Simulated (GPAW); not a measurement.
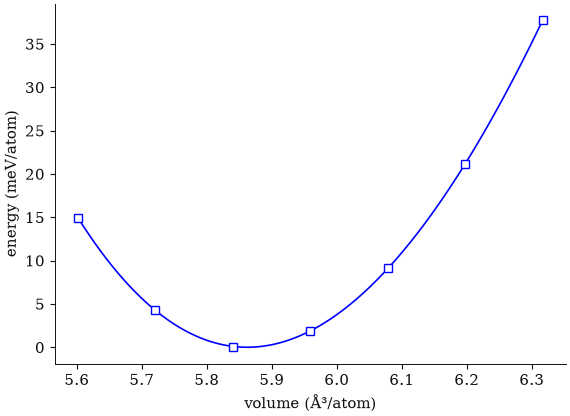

The picture above shows the energy against volume.

How it was computed, with GPAW 26.7.0: PAW DFT in plane waves, on a grid or in atomic orbitals, no spin polarisation; energies at scaled volumes of the given cell, shape and fractions fixed, counted from the fit's minimum, third-order Birch-Murnaghan fit. Level: PBEsol.

Question: For which of these solids was it computed?
A. W, Im-3m (No. 229)
B. InSe, R3m (No. 160)
C. BN, F-43m (No. 216)

Answer: C, BN: energy from 0.06 meV/atom to 37.75 meV/atom, V0 5.862 Å³/atom, B0 386 GPa. The others give: W, energy from 1.49 meV/atom to 70.45 meV/atom, V0 15.68 Å³/atom, B0 318 GPa; InSe, energy from 0.00 meV/atom to 18.51 meV/atom, V0 29.22 Å³/atom, B0 50.9 GPa.

For InSe, limits of the calculation: the atomic fractions, and in a volume scan the shape, are frozen while scaling, which makes layered, chain and framework solids too stiff.

Run times: 3 timed runs behind this (PBEsol equation of state) took 58 s to 19 min of wall time each, on 1 to 4 threads or MPI ranks of Arm Neoverse V1 or Intel Xeon 6975P-C (Granite Rapids). The hosts were shared with other jobs.
